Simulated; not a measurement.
# Cu3Ge (P-6m2): a series of runs, part 2 of 2

Earlier steps stand in the parts before.

### Step 5. Single point, LDA, 12.79 Å³/atom (volume scaled by 0.96)

input.yaml

```yaml
crystal:
  lattice:
    - [2.6914993942, 0.0, 0.0]
    - [-1.3457496972, 2.3309068497, 0.0]
    - [0.0, 0.0, 8.1577215022]
  atoms:
    - { symbol: Ge, position: [0.0, 0.0, 0.0] }
    - { symbol: Cu, position: [0.6666666667, 0.3333333333, 0.257692] }
    - { symbol: Cu, position: [0.6666666667, 0.3333333333, 0.742308] }
    - { symbol: Cu, position: [0.0, 0.0, 0.5] }
hamiltonian:
  xc: lda
  pseudopotentials: { kind: paw }
kpoints:
  mp_grid: { grid: [11, 11, 4] }
scf:
  occupations: { method: fermi_dirac, width: 0.05 }
output:
  forces: true
  stress: true
  eigenvalues: true
```

Command:

```sh
dft run input.yaml --threads 2 --pin off --max-ram 5632MiB --backend cpu --events-out ev --progress --plain --runs-dir out
```

It took 2.3 s on 2 threads of Intel Xeon 6975P-C (Granite Rapids), shared host; peak memory 0.41 GiB.

The run converged. Its results:

```
Free energy            : -23882.2593 eV
Pressure               : -5.6 GPa
Largest force          : 0.075 eV/Å
Band gap on the k mesh : none (metal or under the smearing width)
```

Caveat: the PAW data sets come from PBE, with cores solved anew for the run's functional, which leaves a small shift of forces and pressure.

### Step 6. Single point, LDA, 13.06 Å³/atom (volume scaled by 0.98)

input.yaml, as its differences from that of step 5:

```diff
@@ -2,5 +2,5 @@
   lattice:
-    - [2.6914993942, 0.0, 0.0]
-    - [-1.3457496972, 2.3309068497, 0.0]
-    - [0.0, 0.0, 8.1577215022]
+    - [2.7100620456, 0.0, 0.0]
+    - [-1.3550310228, 2.3469825774, 0.0]
+    - [0.0, 0.0, 8.2139834284]
   atoms:
```

Potentials or basis: built-in PAW.

Command:

```sh
dft run input.yaml --threads 2 --pin off --max-ram 5632MiB --backend cpu --events-out ev --progress --plain --runs-dir out
```

Run time: 2.5 s. Hardware: 2 threads of Intel Xeon 6975P-C (Granite Rapids), shared host; peak memory 0.4 GiB.

It converged, with:

| Item | Value |
| --- | --- |
| Free energy | -23882.2141 eV |
| Pressure | -8.0 GPa |
| Largest force | 0.096 eV/Å |
| Band gap on the k mesh | none (metal or under the smearing width) |

Caveat: the PAW data sets come from PBE, with cores solved anew for the run's functional, which leaves a small shift of forces and pressure.

### Step 7. Single point, LDA, 13.33 Å³/atom

input.yaml, as its differences from that of step 6:

```diff
@@ -2,5 +2,5 @@
   lattice:
-    - [2.7100620456, 0.0, 0.0]
-    - [-1.3550310228, 2.3469825774, 0.0]
-    - [0.0, 0.0, 8.2139834284]
+    - [2.7283738311, 0.0, 0.0]
+    - [-1.3641869156, 2.3628410488, 0.0]
+    - [0.0, 0.0, 8.269485]
   atoms:
```

Command:

```sh
dft run input.yaml --threads 2 --pin off --max-ram 5632MiB --backend cpu --events-out ev --progress --plain --runs-dir out
```

Run time: 2.4 s. Hardware: 2 threads of Intel Xeon 6975P-C (Granite Rapids), shared host; peak memory 0.4 GiB.

It converged, with:

- Free energy: -23882.1540 eV
- Pressure: -10.1 GPa
- Largest force: 0.116 eV/Å
- Band gap on the k mesh: none (metal or under the smearing width)

Caveat: the PAW data sets come from PBE, with cores solved anew for the run's functional, which leaves a small shift of forces and pressure.

### Step 8. Single point, LDA, 13.59 Å³/atom (volume scaled by 1.02)

input.yaml, as its differences from that of step 7:

```diff
@@ -2,5 +2,5 @@
   lattice:
-    - [2.7283738311, 0.0, 0.0]
-    - [-1.3641869156, 2.3628410488, 0.0]
-    - [0.0, 0.0, 8.269485]
+    - [2.7464430586, 0.0, 0.0]
+    - [-1.3732215293, 2.3784894588, 0.0]
+    - [0.0, 0.0, 8.3242513974]
   atoms:
```

Command:

```sh
dft run input.yaml --threads 2 --pin off --max-ram 5632MiB --backend cpu --events-out ev --progress --plain --runs-dir out
```

It took 2.4 s on 2 threads of Intel Xeon 6975P-C (Granite Rapids), shared host; peak memory 0.4 GiB.

Results (log left out):

```yaml
Free_energy: -23882.0808 eV
Pressure: -11.9 GPa
Largest_force: 0.133 eV/Å
Band_gap_on_the_k_mesh: none (metal or under the smearing width)
```

Caveat: the PAW data sets come from PBE, with cores solved anew for the run's functional, which leaves a small shift of forces and pressure.

### Step 9. Single point, LDA, 13.86 Å³/atom (volume scaled by 1.04)

input.yaml, as its differences from that of step 8:

```diff
@@ -2,5 +2,5 @@
   lattice:
-    - [2.7464430586, 0.0, 0.0]
-    - [-1.3732215293, 2.3784894588, 0.0]
-    - [0.0, 0.0, 8.3242513974]
+    - [2.7642776041, 0.0, 0.0]
+    - [-1.3821388021, 2.3939346283, 0.0]
+    - [0.0, 0.0, 8.3783064925]
   atoms:
```

Potentials or basis: built-in PAW.

Command:

```sh
dft run input.yaml --threads 2 --pin off --max-ram 5632MiB --backend cpu --events-out ev --progress --plain --runs-dir out
```

Run time: 2.6 s. Hardware: 2 threads of Intel Xeon 6975P-C (Granite Rapids), shared host; peak memory 0.41 GiB.

Results (log left out):

| Quantity | Value |
| --- | --- |
| Free energy | -23881.9961 eV |
| Pressure | -13.5 GPa |
| Largest force | 0.149 eV/Å |
| Band gap on the k mesh | none (metal or under the smearing width) |

Caveat: the PAW data sets come from PBE, with cores solved anew for the run's functional, which leaves a small shift of forces and pressure.

### Step 10. Single point, LDA, 14.13 Å³/atom (volume scaled by 1.06)

input.yaml, as its differences from that of step 9:

```diff
@@ -2,5 +2,5 @@
   lattice:
-    - [2.7642776041, 0.0, 0.0]
-    - [-1.3821388021, 2.3939346283, 0.0]
-    - [0.0, 0.0, 8.3783064925]
+    - [2.7818849426, 0.0, 0.0]
+    - [-1.3909424713, 2.4091830307, 0.0]
+    - [0.0, 0.0, 8.4316729408]
   atoms:
```

Command:

```sh
dft run input.yaml --threads 2 --pin off --max-ram 5632MiB --backend cpu --events-out ev --progress --plain --runs-dir out
```

Run time: 2.6 s. Hardware: 2 threads of Intel Xeon 6975P-C (Granite Rapids), shared host; peak memory 0.41 GiB.

The run converged. Its results:

```
Free energy            : -23881.9014 eV
Pressure               : -14.9 GPa
Largest force          : 0.163 eV/Å
Band gap on the k mesh : none (metal or under the smearing width)
```

Caveat: the PAW data sets come from PBE, with cores solved anew for the run's functional, which leaves a small shift of forces and pressure.

### Step 11. Equation of state, LDA

No new run: the results of the series are fitted here.

Results:

* Equilibrium volume: 12.28 Å³/atom (rough: see the caveat)
* Bulk modulus at fixed shape and positions: 150 GPa (rough)

Energy against volume, from the lowest point:
```
volume (Å³/atom)  energy (meV/atom)
          12.528               0.00
          12.795               7.08
          13.061              18.39
          13.328              33.42
          13.594              51.72
          13.861              72.89
          14.127              96.57
```

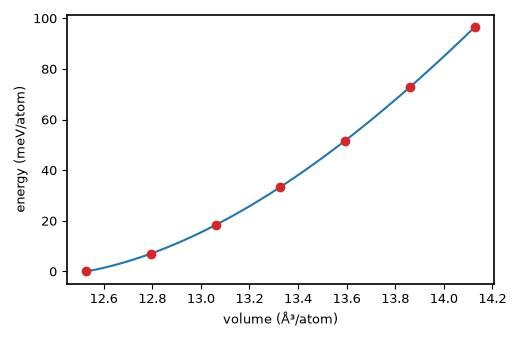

E(V) and its fit.

Caveat: the minimum lies outside the volumes run; the cell was scaled at fixed shape and fractional positions, which overstates the stiffness of a crystal with free parameters, most of all of layers and chains.

### Step 12. Overview

```csv
task,level,spin,points for each segment of the path,gap on the mesh (eV),pressure (GPa),largest force (eV/Å)
band structure,PBEsol,off,14,none,-5.6,0.03
band structure,PBEsol,"SOC, no magnetisation",14,none,-5.6,0.03
equation of state,LDA,off,-,-,-,-
```

Alike in all rows: potentials or basis built-in PAW; cell as given; k mesh 11 × 11 × 4; cutoff (eV) 420; smearing fermi-dirac 0.05 eV.

Caveats: the PAW data sets come from PBE, with cores solved anew for the run's functional, which leaves a small shift of forces and pressure (some runs); the minimum lies outside the volumes run (some runs); the cell was scaled at fixed shape and fractional positions, which overstates the stiffness of a crystal with free parameters, most of all of layers and chains (some runs).

Total energies depend on the potentials used, so only differences within one code and one set of settings carry meaning.
